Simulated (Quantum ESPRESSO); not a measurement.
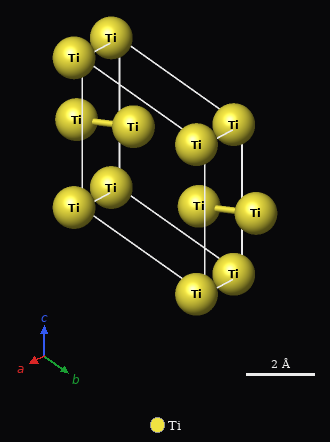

*The structure as given in the input (ball-and-stick view of the cell of the calculation, set on other vectors, seen slightly off an axis). An atom can appear more than once, as a periodic image.*

## Geometry relaxation, with input and output: Ti (part 1 of 2)

Ti (P1, 3 atoms in the cell), computed with Kohn-Sham DFT of a periodic cell, HCTH, PseudoDojo 0.4.1 SR PBEsol standard, no spin polarisation (Quantum ESPRESSO 7.5).

The structure derives from a Materials Project entry.

## Input file
```
&CONTROL
  calculation = 'relax'
  prefix = 'pwscf'
  outdir = './tmp'
  pseudo_dir = './pseudo'
  tprnfor = .true.
  disk_io = 'low'
  nstep = 40
  forc_conv_thr = 0.0004
  etot_conv_thr = 1d-05
/
&SYSTEM
  ibrav = 0
  A = 4.56737483
  nat = 3
  ntyp = 1
  ecutwfc = 84
  nbnd = 26
  input_dft = 'XC-000I-000I-162L-000I-000I-000I'
  occupations = 'smearing'
  smearing = 'fd'
  degauss = 0.00367493
/
&ELECTRONS
  conv_thr = 6d-10
  electron_maxstep = 120
  mixing_beta = 0.5
/
&IONS
  ion_dynamics = 'bfgs'
/
ATOMIC_SPECIES
Ti    47.8670 Ti.upf
CELL_PARAMETERS alat
   1.0000000000    0.0000000000    0.0000000000
  -0.5000000011    0.8660254035    0.0000000000
   0.0000000000    0.0000000000    0.6187896495
ATOMIC_POSITIONS alat
Ti     0.0041985649    0.0456121291    0.0299656437
Ti     0.0041985592    0.6229624009    0.3393604684
Ti     0.4916028598    0.1974508821    0.2494635373
K_POINTS automatic
3 3 4 0 0 0
```

Run on 1 thread of AMD EPYC (Zen 3), 16 GiB of memory available, shared host.

Launch command:
```bash
OMP_NUM_THREADS=1 pw.x -in pw.in > pw.out
```

## What the program printed
```
This program is part of the open-source Quantum ESPRESSO suite
     for quantum simulation of materials; please cite
         "P. Giannozzi et al., J. Phys.:Condens. Matter 21 395502 (2009);
         "P. Giannozzi et al., J. Phys.:Condens. Matter 29 465901 (2017);
         "P. Giannozzi et al., J. Chem. Phys. 152 154105 (2020);
          URL
     in publications or presentations arising from this work. More details at

     IMPORTANT: XC functional enforced from input :
     Exchange-correlation= XC-000I-000I-162L-000I-000I-000I
                           (   0   0   0 162   0   0   0)
     Any further DFT definition will be discarded
     Please, verify this is what you really want

     G-vector sticks info
     --------------------
     sticks:   dense  smooth     PW     G-vecs:    dense   smooth      PW
     Sum        1735    1735    511                35893    35893    5675

     Using Slab Decomposition

     bravais-lattice index     =            0
     lattice parameter (alat)  =       8.6311  a.u.
     unit-cell volume          =     344.5643 (a.u.)^3
     number of atoms/cell      =            3
     number of atomic types    =            1
     number of electrons       =        36.00
     number of Kohn-Sham states=           26
     kinetic-energy cutoff     =      84.0000  Ry
     charge density cutoff     =     336.0000  Ry
     scf convergence threshold =      6.0E-10
     mixing beta               =       0.5000
     number of iterations used =            8  plain     mixing
     energy convergence thresh.=      1.0E-05
     force convergence thresh. =      4.0E-04
     Exchange-correlation= XC-000I-000I-162L-000I-000I-000I
                           (   0   0   0 162   0   0   0)
     nstep                     =           40

     celldm(1)=   8.631088  celldm(2)=   0.000000  celldm(3)=   0.000000
     celldm(4)=   0.000000  celldm(5)=   0.000000  celldm(6)=   0.000000

     crystal axes: (cart. coord. in units of alat)
               a(1) = (   1.000000   0.000000   0.000000 )
               a(2) = (  -0.500000   0.866025   0.000000 )
               a(3) = (   0.000000   0.000000   0.618790 )

     reciprocal axes: (cart. coord. in units 2 pi/alat)
               b(1) = (  1.000000  0.577350 -0.000000 )
               b(2) = (  0.000000  1.154701  0.000000 )
               b(3) = (  0.000000 -0.000000  1.616058 )

     PseudoPot. # 1 for Ti read from file:
     Ti.upf
     Pseudo is Norm-conserving + core correction, Zval = 12.0
     Generated using ONCVPSP code by D. R. Hamann
     Using radial grid of 1586 points,  6 beta functions with:
                l(1) =   0
                l(2) =   0
                l(3) =   1
                l(4) =   1
                l(5) =   2
                l(6) =   2

     atomic species   valence    mass     pseudopotential
     Ti               12.00    47.86700     Ti( 1.00)

     No symmetry found

   Cartesian axes

     site n.     atom                  positions (alat units)
         1        Ti     tau(   1) = (   0.0041986   0.0456121   0.0299656  )
         2        Ti     tau(   2) = (   0.0041986   0.6229624   0.3393605  )
         3        Ti     tau(   3) = (   0.4916029   0.1974509   0.2494635  )

     number of k points=    19  Fermi-Dirac smearing, width (Ry)=  0.0037
                       cart. coord. in units 2pi/alat
        k(    1) = (   0.0000000   0.0000000   0.0000000), wk =   0.0555556
        k(    2) = (   0.0000000   0.0000000   0.4040145), wk =   0.1111111
        k(    3) = (   0.0000000   0.0000000  -0.8080290), wk =   0.0555556
        k(    4) = (   0.0000000   0.3849002   0.0000000), wk =   0.1111111
        k(    5) = (   0.0000000   0.3849002   0.4040145), wk =   0.1111111
        k(    6) = (   0.0000000   0.3849002  -0.8080290), wk =   0.1111111
        k(    7) = (   0.3333333   0.5773503   0.0000000), wk =   0.1111111
        k(    8) = (   0.3333333   0.5773503   0.4040145), wk =   0.1111111
        k(    9) = (   0.3333333   0.5773503  -0.8080290), wk =   0.1111111
        k(   10) = (  -0.3333333   0.1924501   0.0000000), wk =   0.1111111
        k(   11) = (   0.3333333   0.1924501   0.0000000), wk =   0.1111111
        k(   12) = (   0.0000000  -0.3849002   0.4040145), wk =   0.1111111
        k(   13) = (  -0.3333333   0.1924501   0.4040145), wk =   0.1111111
        k(   14) = (   0.3333333   0.1924501   0.4040145), wk =   0.1111111
        k(   15) = (  -0.3333333  -0.1924501   0.4040145), wk =   0.1111111
        k(   16) = (   0.3333333  -0.1924501   0.4040145), wk =   0.1111111
        k(   17) = (  -0.3333333   0.1924501  -0.8080290), wk =   0.1111111
        k(   18) = (   0.3333333   0.1924501  -0.8080290), wk =   0.1111111
        k(   19) = (  -0.3333333  -0.5773503   0.4040145), wk =   0.1111111

     Dense  grid:    35893 G-vectors     FFT dimensions: (  54,  54,  32)

     WARNING: libxc functional with ID  162 depends
      on external parameters: check the user_guide of
      QE if you need to modify them or to check their
      default values.

     Initial potential from superposition of free atoms

     starting charge      35.9956, renormalised to      36.0000
     Starting wfcs are   30 randomized atomic wfcs

     Self-consistent Calculation

     iteration #  1     ecut=    84.00 Ry     beta= 0.50
     Davidson diagonalization with overlap
     ethr =  1.00E-02,  avg # of iterations =  2.4

     total energy              =    -357.13648969 Ry
     estimated scf accuracy    <       0.85185419 Ry

     iteration #  2     ecut=    84.00 Ry     beta= 0.50
     Davidson diagonalization with overlap
     ethr =  2.37E-03,  avg # of iterations =  6.1

     total energy              =    -356.45955515 Ry
     estimated scf accuracy    <      17.82551642 Ry

     iteration #  3     ecut=    84.00 Ry     beta= 0.50
     Davidson diagonalization with overlap
     ethr =  2.37E-03,  avg # of iterations =  2.0

     total energy              =    -357.44082486 Ry
     estimated scf accuracy    <       1.84791724 Ry

     iteration #  4     ecut=    84.00 Ry     beta= 0.50
     Davidson diagonalization with overlap
     ethr =  2.37E-03,  avg # of iterations =  2.9

     total energy              =    -357.59124689 Ry
     estimated scf accuracy    <       0.13937831 Ry

     iteration #  5     ecut=    84.00 Ry     beta= 0.50
     Davidson diagonalization with overlap
     ethr =  3.87E-04,  avg # of iterations =  5.4

     total energy              =    -357.61728367 Ry
     estimated scf accuracy    <       0.01730761 Ry

     iteration #  6     ecut=    84.00 Ry     beta= 0.50
     Davidson diagonalization with overlap
     ethr =  4.81E-05,  avg # of iterations =  5.6

     total energy              =    -357.62043738 Ry
     estimated scf accuracy    <       0.01408923 Ry

     iteration #  7     ecut=    84.00 Ry     beta= 0.50
     Davidson diagonalization with overlap
     ethr =  3.91E-05,  avg # of iterations =  2.3

     total energy              =    -357.62169082 Ry
     estimated scf accuracy    <       0.00070568 Ry

     iteration #  8     ecut=    84.00 Ry     beta= 0.50
     Davidson diagonalization with overlap
     c_bands:  1 eigenvalues not converged
     ethr =  1.96E-06,  avg # of iterations =  8.3

     total energy              =    -357.62194305 Ry
     estimated scf accuracy    <       0.00011377 Ry

     iteration #  9     ecut=    84.00 Ry     beta= 0.50
     Davidson diagonalization with overlap
     ethr =  3.16E-07,  avg # of iterations =  3.1

     total energy              =    -357.62194752 Ry
     estimated scf accuracy    <       0.00007856 Ry

     iteration # 10     ecut=    84.00 Ry     beta= 0.50
     Davidson diagonalization with overlap
     ethr =  2.18E-07,  avg # of iterations =  1.6

     total energy              =    -357.62195334 Ry
     estimated scf accuracy    <       0.00000425 Ry

[... 225 further cycles ...]
     iteration #  1     ecut=    84.00 Ry     beta= 0.50
     Davidson diagonalization with overlap
     ethr =  1.00E-06,  avg # of iterations =  3.0

     Threshold (ethr) on eigenvalues was too large:
     Diagonalizing with lowered threshold

     Davidson diagonalization with overlap
     ethr =  4.91E-09,  avg # of iterations =  4.3

     total energy              =    -357.71241341 Ry
     estimated scf accuracy    <       0.00000167 Ry

     iteration #  2     ecut=    84.00 Ry     beta= 0.50
     Davidson diagonalization with overlap
     ethr =  4.64E-09,  avg # of iterations =  2.0

     total energy              =    -357.71241379 Ry
     estimated scf accuracy    <       0.00000021 Ry

     iteration #  3     ecut=    84.00 Ry     beta= 0.50
     Davidson diagonalization with overlap
     ethr =  5.92E-10,  avg # of iterations =  4.8

     total energy              =    -357.71241372 Ry
     estimated scf accuracy    <       0.00000222 Ry

     iteration #  4     ecut=    84.00 Ry     beta= 0.50
     Davidson diagonalization with overlap
     ethr =  5.92E-10,  avg # of iterations =  3.7

     total energy              =    -357.71241386 Ry
     estimated scf accuracy    <       0.00000001 Ry

     iteration #  5     ecut=    84.00 Ry     beta= 0.50
     Davidson diagonalization with overlap
     ethr =  3.31E-11,  avg # of iterations =  5.4

     total energy              =    -357.71241386 Ry
     estimated scf accuracy    <       0.00000001 Ry

     iteration #  6     ecut=    84.00 Ry     beta= 0.50
     Davidson diagonalization with overlap
     ethr =  2.91E-11,  avg # of iterations =  1.5

     total energy              =    -357.71241387 Ry
     estimated scf accuracy    <       0.00000001 Ry

     iteration #  7     ecut=    84.00 Ry     beta= 0.50
     Davidson diagonalization with overlap
     ethr =  2.91E-11,  avg # of iterations =  1.0

     total energy              =    -357.71241387 Ry
     estimated scf accuracy    <          3.1E-10 Ry

     iteration #  8     ecut=    84.00 Ry     beta= 0.50
     Davidson diagonalization with overlap
     ethr =  8.67E-13,  avg # of iterations =  4.7

     total energy              =    -357.71241387 Ry
     estimated scf accuracy    <          1.9E-10 Ry

     iteration #  9     ecut=    84.00 Ry     beta= 0.50
     Davidson diagonalization with overlap
     ethr =  5.33E-13,  avg # of iterations =  1.1

     total energy              =    -357.71241387 Ry
     estimated scf accuracy    <          1.6E-11 Ry

     iteration # 10     ecut=    84.00 Ry     beta= 0.50
     Davidson diagonalization with overlap
     ethr =  1.00E-13,  avg # of iterations =  3.7

     End of self-consistent calculation

          k = 0.0000 0.0000 0.0000 (  4467 PWs)   bands (ev):

   -43.4720 -43.2731 -43.1139 -19.8443 -19.8433 -19.8124 -19.8084 -19.5009
   -19.3238 -19.2515 -19.2200 -19.2168   7.5367  11.5160  12.7753  12.7781
    12.8513  12.8527  13.4353  14.0822  14.6661  14.6670  15.1825  15.1893
    15.2445  15.2517

          k = 0.0000 0.0000 0.4040 (  4498 PWs)   bands (ev):

   -43.4355 -43.2542 -43.0877 -19.7922 -19.7917 -19.7822 -19.7782 -19.7036
   -19.5757 -19.4592 -19.2275 -19.2239   8.8520  12.0148  12.0186  12.3032
    12.3157  12.3157  14.5468  14.5480  14.8912  14.9023  15.1064  15.2264
    15.8691  15.8739

          k = 0.0000 0.0000-0.8080 (  4492 PWs)   bands (ev):

   -43.3978 -43.2362 -43.0612 -19.8876 -19.8340 -19.7517 -19.7478 -19.7363
   -19.7361 -19.6620 -19.2388 -19.2345  11.3641  11.3697  11.3711  11.8209
    11.8397  11.8406  14.4399  14.4541  14.6264  14.6283  16.2971  16.3011
    16.8032  16.8035

          k = 0.0000 0.3849 0.0000 (  4482 PWs)   bands (ev):

   -43.4577 -43.2505 -43.1519 -20.0123 -19.8834 -19.6335 -19.6289 -19.4701
   -19.3664 -19.3309 -19.2759 -19.2237   8.7427  11.0517  11.3384  12.5552
    12.7494  13.5247  13.8596  14.0401  14.2232  14.5136  14.9270  15.4611
    15.9993  16.1669

          k = 0.0000 0.3849 0.4040 (  4477 PWs)   bands (ev):

   -43.4278 -43.2251 -43.1253 -19.9286 -19.8638 -19.7299 -19.6559 -19.6195
   -19.5120 -19.4854 -19.3292 -19.2111   9.8263  11.6202  11.8193  12.3968
    12.6676  12.7726  13.9109  14.0594  14.3877  14.4742  15.1539  15.4973
    16.0150  16.2373

          k = 0.0000 0.3849-0.8080 (  4480 PWs)   bands (ev):

   -43.3976 -43.1996 -43.0985 -19.9478 -19.9139 -19.7865 -19.7370 -19.7064
   -19.6217 -19.6121 -19.3049 -19.1980  11.1519  11.2557  11.6380  12.1649
    12.3356  12.8180  13.9607  14.4125  14.4729  14.5618  15.7906  16.4039
    16.4379  16.4642

          k = 0.3333 0.5774 0.0000 (  4476 PWs)   bands (ev):

   -43.4519 -43.2049 -43.2038 -19.8847 -19.8748 -19.8741 -19.4582 -19.4567
   -19.4541 -19.3119 -19.3112 -19.2006  10.1458  10.4513  10.4525  13.1222
    13.1315  13.3624  13.5495  13.8590  13.8608  14.9128  14.9163  14.9565
    16.1673  16.1777

          k = 0.3333 0.5774 0.4040 (  4461 PWs)   bands (ev):

   -43.4248 -43.1775 -43.1763 -19.9187 -19.8373 -19.8366 -19.6062 -19.5211
   -19.5198 -19.4580 -19.4567 -19.1817  10.9005  11.3183  11.3186  12.3135
    13.2773  13.2813  13.3906  13.3997  14.3640  14.5102  14.5159  16.0329
    16.2425  16.2625

          k = 0.3333 0.5774-0.8080 (  4482 PWs)   bands (ev):

   -43.3976 -43.1498 -43.1487 -20.0351 -19.8702 -19.8692 -19.6701 -19.6154
   -19.6151 -19.4964 -19.4939 -19.1627  10.8446  12.0806  12.0816  12.3529
    12.3547  12.4905  14.0494  14.0658  14.2255  14.2263  15.4583  16.3392
    16.6181  17.1418

          k =-0.3333 0.1925 0.0000 (  4482 PWs)   bands (ev):

   -43.4577 -43.2506 -43.1517 -20.0125 -19.8833 -19.6341 -19.6281 -19.4701
   -19.3674 -19.3310 -19.2758 -19.2229   8.7427  11.0523  11.3380  12.5561
    12.7508  13.5245  13.8597  14.0392  14.2222  14.5137  14.9269  15.4612
    15.9998  16.1667

          k = 0.3333 0.1925 0.0000 (  4482 PWs)   bands (ev):

   -43.4577 -43.2501 -43.1523 -20.0117 -19.8836 -19.6322 -19.6309 -19.4702
   -19.3641 -19.3306 -19.2761 -19.2256   8.7426  11.0505  11.3392  12.5531
    12.7459  13.5252  13.8594  14.0424  14.2254  14.5136  14.9272  15.4609
    15.9981  16.1676

          k = 0.0000-0.3849 0.4040 (  4477 PWs)   bands (ev):

   -43.4278 -43.2251 -43.1253 -19.9286 -19.8637 -19.7299 -19.6560 -19.6197
   -19.5119 -19.4854 -19.3292 -19.2111   9.8262  11.6199  11.8197  12.3964
    12.6682  12.7723  13.9102  14.0587  14.3884  14.4757  15.1542  15.4975
    16.0151  16.2372

          k =-0.3333 0.1925 0.4040 (  4477 PWs)   bands (ev):

   -43.4278 -43.2253 -43.1251 -19.9289 -19.8636 -19.7297 -19.6565 -19.6194
   -19.5117 -19.4854 -19.3300 -19.2102   9.8262  11.6207  11.8204  12.3961
    12.6692  12.7719  13.9098  14.0587  14.3892  14.4757  15.1533  15.4961
    16.0145  16.2373

          k = 0.3333 0.1925 0.4040 (  4477 PWs)   bands (ev):

   -43.4278 -43.2247 -43.1257 -19.9278 -19.8638 -19.7304 -19.6549 -19.6205
   -19.5123 -19.4854 -19.3272 -19.2131   9.8261  11.6178  11.8180  12.3971
    12.6660  12.7734  13.9112  14.0586  14.3867  14.4755  15.1564  15.5008
    16.0165  16.2372

          k =-0.3333-0.1925 0.4040 (  4477 PWs)   bands (ev):
```

The HCTH relaxation behind this (3 atoms in its input) took 8.3 min (wall time) on one thread of AMD EPYC 7R43 (Zen 3). The machine was shared with other jobs.
